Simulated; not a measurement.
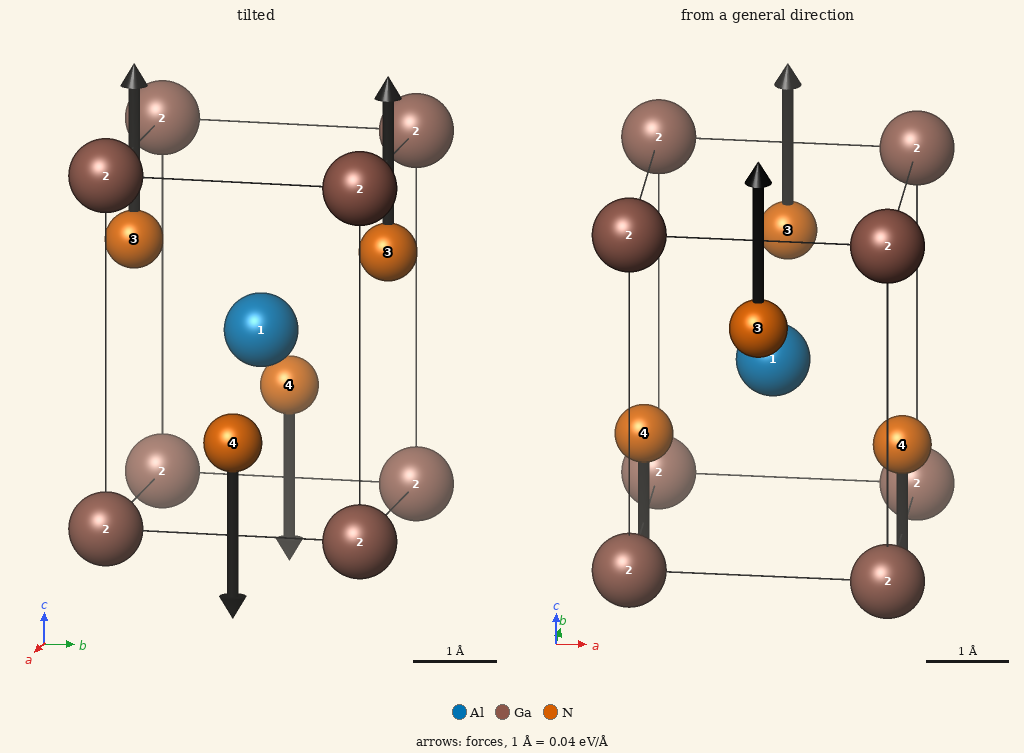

Spheres-only drawing of the structure, looking slightly off an axis and from a general direction. The wireframe shows the simulation cell. The arrows are the computed forces on the atoms.

System: AlGaN2. Calculation details: DFT r2SCAN, scalar-relativistic, plane waves, PAW; wavefunction cutoff 500 eV, an 8×8×6 k-point grid, Gaussian smearing of 0.05 eV, no spin polarisation.

Are the atoms in equilibrium?

No. The atoms still feel forces of up to about 0.075 eV/Å, above a usual threshold of 0.01 to 0.03 eV/Å.

Which atom feels the largest force?

N3 and N4, about 0.075 eV/Å.

It derives from a structure listed in the Materials Project. The cell was then strained or its atoms displaced on purpose. A calculation with the program used it as input.

The r2SCAN single point behind this (4 atoms in its input) took 6.2 s of wall time on one thread of Intel Xeon 6975P-C (Granite Rapids), with a peak memory of 0.5 GiB. The host was shared, so the time is rough. The program was a development build.
